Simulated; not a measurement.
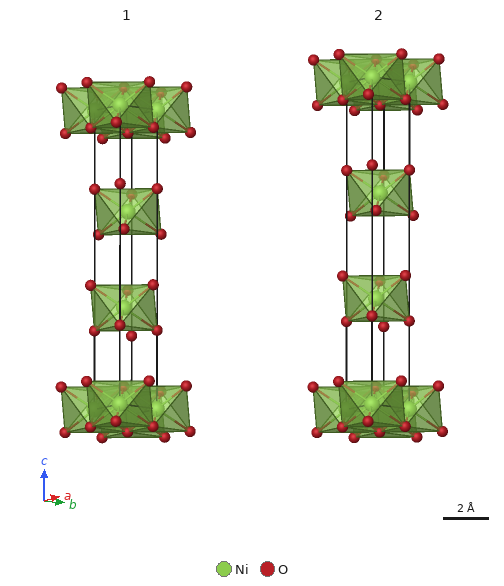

Two geometries of crystalline NiO2 (set up in C2/m): one is the relaxed structure, the other was perturbed away from it. A polyhedral model of the conventional cell (3 times the calculation's cell), seen from a free direction. Lengths and directions refer to the drawn axes.

All numbers below come from DFT PBE+D3(BJ), scalar-relativistic, plane waves, PAW. Settings: plane-wave cutoff 420 eV; k-point mesh 12 × 12 × 6; occupations gaussian; smearing width 0.02 eV; no spin polarisation.

Which is the distorted one, and what does the distortion cost?

Structure 2 is the perturbed one. The volume is changed by +10.0 %. The cell's shape and the atoms are relaxed at that volume. Cell: a = b 2.814 → 2.821 Å (+0.3 %), c 13.444 → 14.706 Å (+9.4 %), α 90.2° → 90.0°, β 89.8° → 90.0°. Volume +10.0 %. The largest moves relative to the cell, 0.088 Å, are those of O atoms. Ni stays in place. The space group (tolerance 0.01 Å) goes from C2/m (No. 12) to R-3m (No. 166). Energy change: +6.7 meV per atom. The pressure goes from 0.0 to −1.6 GPa.

Wall times with 3 atoms in the input: PBE+D3(BJ) cell relaxation, 27 s on 2 threads of Intel Xeon Platinum 8259CL (Skylake/Cascade Lake); PBE+D3(BJ) fixed-volume relaxation, 73 s on one thread (processor not recorded). Each time covers all that its run computed. Some hosts were shared with other jobs. The program was a development build.
